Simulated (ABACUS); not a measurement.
# Run report: CdTe, band-structure run (part 2 of 2)

CdTe (P6₃mc, 4 atoms in the cell); Kohn-Sham DFT of a periodic cell, r2SCAN, SG15 ONCV 1.2 PBE, no spin polarisation (ABACUS 3.10.1); cutoff 1619.08 eV, fermi-dirac of 0.05 eV. The structure derives from a Materials Project entry. It belongs to a series of runs on one base structure; here: bands on the converged density.

Geometry of the input (Å; fractional positions):
```
4.6333  0.0000  0.0000
-2.3166  4.0125  0.0000
0.0000  0.0000  7.6024
Te 0.6667  0.3333  0.8746
Te 0.3333  0.6667  0.3746
Cd 0.6667  0.3333  0.5004
Cd 0.3333  0.6667  0.0004
```

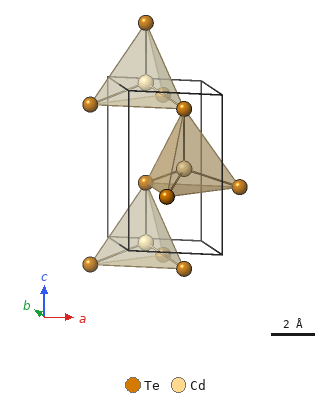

Fig. 1: The input geometry (polyhedral view of the cell of the calculation, seen slightly off an axis; polyhedra are completed across the faces of the cell). An atom can appear more than once, as a periodic image.

Log, continued
```
 STATE ENERGY(eV) AND OCCUPATIONS    NSPIN == 1
 1/24 kpoint (Cartesian) = 0.0000 0.0000 0.0000 (20857 pws)
       1       -97.4413      0.0215054
       2       -97.4413      0.0215054
       3       -57.3951      0.0215054
       4       -57.3950      0.0215054
       5       -57.3942      0.0215054
       6       -57.3942      0.0215054
       7       -57.3942      0.0215054
       8       -57.3942      0.0215054
       9       -27.7323      0.0215054
      10       -27.7322      0.0215054
      11       -27.7267      0.0215054
      12       -27.7267      0.0215054
      13       -27.7265      0.0215054
      14       -27.7265      0.0215054
      15       -27.7148      0.0215054
      16       -27.7148      0.0215054
      17       -27.7145      0.0215054
      18       -27.7145      0.0215054
      19       -3.86643      0.0215054
      20       -3.49826      0.0215054
      21      -0.781916      0.0215054
      22      -0.775011      0.0215054
      23      -0.775011      0.0215054
      24      -0.728446      0.0215054
      25      -0.728446      0.0215054
      26      -0.550977      0.0215054
      27      -0.550977      0.0215054
      28      -0.522239      0.0215054
      29      -0.522239      0.0215054
      30      -0.221496      0.0215054
      31        3.35800      0.0215054
      32        6.88236      0.0215054
      33        6.88236      0.0215054
      34        7.54341      0.0215052
      35        7.61209      0.0215048
      36        7.61209      0.0215048
      37        8.58190    3.00145e-06
      38        9.59606    4.66079e-15
      39        12.8196    4.67240e-43
      40        12.8196    4.67240e-43
      41        13.0430    5.34973e-45
      42        13.9893    3.23145e-53
      43        13.9893    3.23145e-53
      44        15.3451    5.40532e-65
      45        15.4842    3.35040e-66
      46        16.1190    1.02503e-71
      47        16.1190    1.02503e-71
      48        16.7389    4.23004e-77
      49        17.3420    2.44366e-82
      50        17.5842    1.92594e-84

 2/24 kpoint (Cartesian) = 0.010792 0.0062305 0.0000 (20887 pws)
       1       -97.4413      0.0215054
       2       -97.4413      0.0215054
       3       -57.3951      0.0215054
       4       -57.3950      0.0215054
       5       -57.3942      0.0215054
       6       -57.3942      0.0215054
       7       -57.3942      0.0215054
       8       -57.3942      0.0215054
       9       -27.7323      0.0215054
      10       -27.7322      0.0215054
      11       -27.7267      0.0215054
      12       -27.7267      0.0215054
      13       -27.7266      0.0215054
      14       -27.7265      0.0215054
      15       -27.7148      0.0215054
      16       -27.7148      0.0215054
      17       -27.7145      0.0215054
      18       -27.7145      0.0215054
      19       -3.85844      0.0215054
      20       -3.49460      0.0215054
      21      -0.780322      0.0215054
      22      -0.773252      0.0215054
      23      -0.769228      0.0215054
      24      -0.726133      0.0215054
      25      -0.726085      0.0215054
      26      -0.551733      0.0215054
      27      -0.551067      0.0215054
      28      -0.523461      0.0215054
      29      -0.521918      0.0215054
      30      -0.216904      0.0215054
      31        3.37058      0.0215054
      32        6.74979      0.0215054
      33        6.85013      0.0215054
      34        7.36225      0.0215054
      35        7.52902      0.0215053
      36        7.59398      0.0215050
      37        8.81141    3.04707e-08
      38        9.72807    3.32554e-16
      39        12.7212    3.33756e-42
      40        12.8574    2.19350e-43
      41        13.0832    2.39481e-45
      42        13.9360    9.37290e-53
      43        14.0545    8.76604e-54
      44        15.3852    2.42652e-65
      45        15.5169    1.73924e-66
      46        15.8623    1.73877e-69
      47        16.0636    3.10380e-71
      48        16.9995    2.30817e-79
      49        17.4666    2.02421e-83
      50        17.7042    1.74576e-85

 3/24 kpoint (Cartesian) = 0.021583 0.012461 0.0000 (20909 pws)
       1       -97.4413      0.0215054
       2       -97.4413      0.0215054
       3       -57.3951      0.0215054
       4       -57.3950      0.0215054
       5       -57.3942      0.0215054
       6       -57.3942      0.0215054
       7       -57.3942      0.0215054
       8       -57.3942      0.0215054
       9       -27.7323      0.0215054
      10       -27.7322      0.0215054
      11       -27.7267      0.0215054
      12       -27.7267      0.0215054
      13       -27.7266      0.0215054
      14       -27.7265      0.0215054
      15       -27.7148      0.0215054
      16       -27.7147      0.0215054
      17       -27.7145      0.0215054
      18       -27.7144      0.0215054
      19       -3.83511      0.0215054
      20       -3.48411      0.0215054
      21      -0.775435      0.0215054
      22      -0.768221      0.0215054
      23      -0.752109      0.0215054
      24      -0.719425      0.0215054
      25      -0.718991      0.0215054
      26      -0.553944      0.0215054
      27      -0.551176      0.0215054
      28      -0.526778      0.0215054
      29      -0.521011      0.0215054
      30      -0.203368      0.0215054
      31        3.40671      0.0215054
      32        6.42078      0.0215054
      33        6.76025      0.0215054
      34        6.90031      0.0215054
      35        7.47367      0.0215053
      36        7.54083      0.0215052
      37        9.22062    8.50257e-12
      38        10.0441    5.98418e-19
      39        12.5176    1.96212e-40
      40        12.9626    2.67490e-44
      41        13.1797    3.48090e-46
      42        13.8286    8.04416e-52
      43        14.2439    1.98690e-55
      44        15.0912    8.67577e-63
      45        15.5208    1.60847e-66
      46        15.9550    2.72501e-70
      47        16.0028    1.04691e-70
      48        17.2955    6.18801e-82
      49        17.8665    6.79235e-87
      50        18.0102    3.83936e-88

 4/24 kpoint (Cartesian) = 0.032375 0.018691 0.0000 (20897 pws)
       1       -97.4413      0.0215054
       2       -97.4413      0.0215054
       3       -57.3951      0.0215054
       4       -57.3950      0.0215054
       5       -57.3942      0.0215054
       6       -57.3942      0.0215054
       7       -57.3942      0.0215054
       8       -57.3942      0.0215054
       9       -27.7322      0.0215054
      10       -27.7321      0.0215054
      11       -27.7268      0.0215054
      12       -27.7267      0.0215054
      13       -27.7266      0.0215054
      14       -27.7265      0.0215054
      15       -27.7148      0.0215054
      16       -27.7147      0.0215054
      17       -27.7145      0.0215054
      18       -27.7144      0.0215054
      19       -3.79827      0.0215054
      20       -3.46816      0.0215054
      21      -0.767908      0.0215054
      22      -0.760619      0.0215054
      23      -0.724422      0.0215054
      24      -0.708994      0.0215054
      25      -0.706263      0.0215054
      26      -0.557404      0.0215054
      27      -0.550892      0.0215054
      28      -0.531230      0.0215054
      29      -0.519633      0.0215054
      30      -0.181624      0.0215054
      31        3.46107      0.0215054
      32        6.00898      0.0215054
      33        6.40340      0.0215054
      34        6.62930      0.0215054
      35        7.38173      0.0215054
      36        7.45735      0.0215054
      37        9.61895    2.94908e-15
      38        10.3903    5.88227e-22
      39        12.3582    4.75049e-39
      40        13.1100    1.40254e-45
      41        13.2228    1.46760e-46
      42        13.8408    6.29507e-52
      43        14.5406    5.25696e-58
      44        14.7275    1.25204e-59
      45        15.3166    9.55563e-65
      46        15.8868    1.06632e-69
      47        16.5707    1.22281e-75
      48        17.4338    3.89609e-83
      49        18.4171        0.00000
      50        18.4285        0.00000

 5/24 kpoint (Cartesian) = 0.043166 0.024922 0.0000 (20884 pws)
       1       -97.4413      0.0215054
       2       -97.4413      0.0215054
       3       -57.3951      0.0215054
       4       -57.3950      0.0215054
       5       -57.3942      0.0215054
       6       -57.3942      0.0215054
       7       -57.3942      0.0215054
       8       -57.3942      0.0215054
       9       -27.7322      0.0215054
      10       -27.7321      0.0215054
      11       -27.7268      0.0215054
      12       -27.7267      0.0215054
      13       -27.7267      0.0215054
      14       -27.7265      0.0215054
      15       -27.7148      0.0215054
      16       -27.7146      0.0215054
      17       -27.7145      0.0215054
      18       -27.7143      0.0215054
      19       -3.75092      0.0215054
      20       -3.44888      0.0215054
      21      -0.758813      0.0215054
      22      -0.751502      0.0215054
      23      -0.699306      0.0215054
      24      -0.695917      0.0215054
      25      -0.675338      0.0215054
      26      -0.561591      0.0215054
      27      -0.549721      0.0215054
      28      -0.535298      0.0215054
      29      -0.517894      0.0215054
      30      -0.153107      0.0215054
      31        3.52288      0.0215054
      32        5.59237      0.0215054
      33        5.91946      0.0215054
      34        6.47675      0.0215054
      35        7.25254      0.0215054
      36        7.35263      0.0215054
      37        9.95381    3.63986e-18
      38        10.6242    5.47736e-24
      39        12.3472    5.92389e-39
      40        13.1256    1.02710e-45
      41        13.2598    7.00900e-47
      42        14.1035    3.29356e-54
      43        14.4678    2.25249e-57
      44        14.9223    2.54081e-61
      45        15.1590    2.23503e-63
      46        15.9302    4.47600e-70
      47        16.9190    1.15405e-78
      48        17.6400    6.30283e-85
      49        18.8561        0.00000
      50        18.8716        0.00000

 6/24 kpoint (Cartesian) = 0.053958 0.031152 0.0000 (20882 pws)
       1       -97.4413      0.0215054
       2       -97.4413      0.0215054
       3       -57.3951      0.0215054
       4       -57.3950      0.0215054
       5       -57.3943      0.0215054
       6       -57.3942      0.0215054
       7       -57.3942      0.0215054
       8       -57.3942      0.0215054
       9       -27.7321      0.0215054
      10       -27.7321      0.0215054
      11       -27.7269      0.0215054
      12       -27.7267      0.0215054
      13       -27.7266      0.0215054
      14       -27.7264      0.0215054
      15       -27.7147      0.0215054
      16       -27.7146      0.0215054
      17       -27.7145      0.0215054
      18       -27.7143      0.0215054
      19       -3.69697      0.0215054
      20       -3.42887      0.0215054
      21      -0.749258      0.0215054
      22      -0.742089      0.0215054
      23      -0.682484      0.0215054
      24      -0.681578      0.0215054
      25      -0.625106      0.0215054
      26      -0.565083      0.0215054
      27      -0.547287      0.0215054
      28      -0.535201      0.0215054
      29      -0.515864      0.0215054
      30      -0.120532      0.0215054
      31        3.57329      0.0215054
      32        5.21361      0.0215054
      33        5.48257      0.0215054
      34        6.32033      0.0215054
      35        7.08901      0.0215054
      36        7.23857      0.0215054
      37        10.2038    2.45469e-20
      38        10.6938    1.35912e-24
      39        12.4499    7.58613e-40
      40        13.0077    1.08433e-44
      41        13.3719    7.44868e-48
      42        14.3690    1.62699e-56
      43        14.5765    2.56421e-58
      44        15.0385    2.48792e-62
      45        15.3653    3.61072e-65
      46        16.1316    7.96537e-72
      47        16.8117    9.87489e-78
      48        18.0545    1.58146e-88
      49        18.8360        0.00000
      50        19.2400        0.00000

[... levels at 18 further k points ...]

 --------------------------------------------
 !FINAL_ETOT_IS -13193.37735874546 eV
 --------------------------------------------

 Output bands in file: OUT.CdTe/BANDS_1.dat
```

Standard output
```
ABACUS v3.10.1

               Atomic-orbital Based Ab-initio Computation at UStc

 dft_functional readin is: MGGA_X_R2SCAN+MGGA_C_R2SCAN
 dft_functional in pseudopot file is: PBE
 Please make sure this is what you need
 dft_functional readin is: MGGA_X_R2SCAN+MGGA_C_R2SCAN
 dft_functional in pseudopot file is: PBE
 Please make sure this is what you need

%%%%%%%%%%%%%%%%%%%%%%%%%%%%%%%%%%%%%%%%%%%%%%%%%%%%%%%%%%%%%%%%%%%%%%%%%%%%%%%%%%%%%%%%%%%%%%%%%%%%%%%%%
 Warning: the number of valence electrons in pseudopotential > 6 for Te: [Kr] 4d10 5s2 5p4
 Warning: the number of valence electrons in pseudopotential > 12 for Cd: [Kr] 4d10 5s2
 Pseudopotentials with additional electrons can yield (more) accurate outcomes, but may be less efficient.
 If you're confident that your chosen pseudopotential is appropriate, you can safely ignore this warning.
%%%%%%%%%%%%%%%%%%%%%%%%%%%%%%%%%%%%%%%%%%%%%%%%%%%%%%%%%%%%%%%%%%%%%%%%%%%%%%%%%%%%%%%%%%%%%%%%%%%%%%%%%

 UNIFORM GRID DIM        : 64 * 64 * 100
 UNIFORM GRID DIM(BIG)   : 64 * 64 * 100
func,idMGGA_X_R2SCAN 497
func,idMGGA_C_R2SCAN 498
 ---------------------------------------------------------
 ---------------------------------------------------------
 SPIN    KPOINTS         PROCESSORS  THREADS
 1       93              4           4
 ---------------------------------------------------------
 Use plane wave basis
 ---------------------------------------------------------
 ELEMENT NATOM       XC
 Te      2
 Cd      2
 ---------------------------------------------------------
 Initial plane wave basis and FFT box
 ---------------------------------------------------------
 -------------------------------------------
 NONSELF-CONSISTENT :
 -------------------------------------------
 START CHARGE      : file
 ITER       ETOT/eV          EDIFF/eV         DRHO         DKIN
 DA1     -1.31933774e+04   0.00000000e+00   0.0000e+00   0.0000e+00
```
